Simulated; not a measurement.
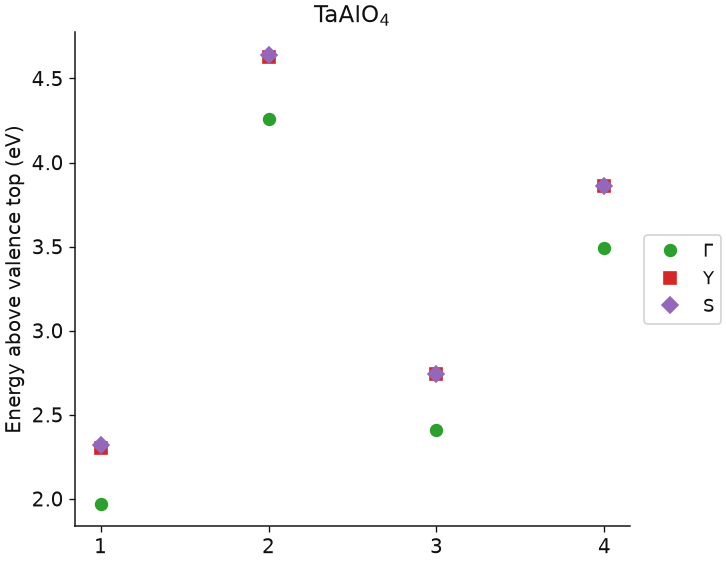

Lowest conduction level at each named k point, counted from the valence-band top at Γ, by several methods on one cell of TaAlO₄, space group Cmmm, 6 atoms in the primitive cell, relaxed with r2SCAN; a = 4.55 Å, b = 4.55 Å, c = 2.99 Å, α = 90.00°, β = 90.00°, γ = 91.04°. All runs are without spin-orbit coupling and carry no moments. The names follow the standardised cell of this lattice; in reduced coordinates of the cell that was run, Y is (−0.5, 0.5, 0) and S is (0, 0.5, 0). The cell is at 7 GPa in PBE.

**Which column is which method? They are HSE06, r2SCAN, PBE0 and PBE.**

1 is PBE; 2 is PBE0; 3 is r2SCAN; 4 is HSE06.

| method | program | Γ (eV) | Y (eV) | S (eV) |
| --- | --- | --- | --- | --- |
| PBE | unnamed code | 1.97 | 2.30 | 2.32 |
| r2SCAN | unnamed code | 2.41 | 2.74 | 2.74 |
| HSE06 | unnamed code | 3.49 | 3.86 | 3.86 |
| PBE0 | unnamed code | 4.26 | 4.63 | 4.64 |

**Does HSE06 shift these levels rigidly from PBE?**

The shifts are +1.52 eV at Γ, +1.56 eV at Y and +1.54 eV at S, and at points that aren't plotted +1.56 eV (Z) and +1.51 eV (T): over the named points that both runs hold, a spread of 0.05 eV on a mean of 1.54 eV, so one shift describes them well.

Settings. PBE: built-in PAW set, 6×6×8 k mesh, 420 eV cutoff, Fermi-Dirac smearing of 0.02 eV. r2SCAN: built-in PAW set, 6×6×8 k mesh, 500 eV cutoff, fixed occupations. HSE06: built-in PAW set, 4×4×6 k mesh, 420 eV cutoff, fixed occupations. PBE0: built-in PAW set, 4×4×6 k mesh, 420 eV cutoff, fixed occupations.

Spin-orbit coupling is left out, which matters for Ta. The cell comes from a database of computed structures, and whether it is the stable form of this composition wasn't checked. r2SCAN, HSE06 and PBE0: the PAW data sets were made with another functional. LDA, GGA and most meta-GGA functionals understate gaps. HSE06 and PBE0: the k mesh is thin for exact exchange. The names follow the standardised cell of this lattice; in reduced coordinates of the cell that was run, Z is (0, 0, 0.5) and T is (−0.5, 0.5, 0.5).

Wall time of the runs with 6 atoms in the input: PBE single point, 2.8 s; r2SCAN single point, 6.7 s; HSE06 single point, 60 s; PBE0 single point, 2.3 min. They ran on 4 threads of AMD EPYC (Zen 3) or Arm Neoverse V1. Launch command of the longest: `dft run input.yaml --threads 4 --pin off --max-ram 6451MiB --backend cpu --events-out ev --progress --plain --runs-dir out`. This isn't a like-for-like benchmark. The hosts were shared, so the times are rough. The program was a development build.
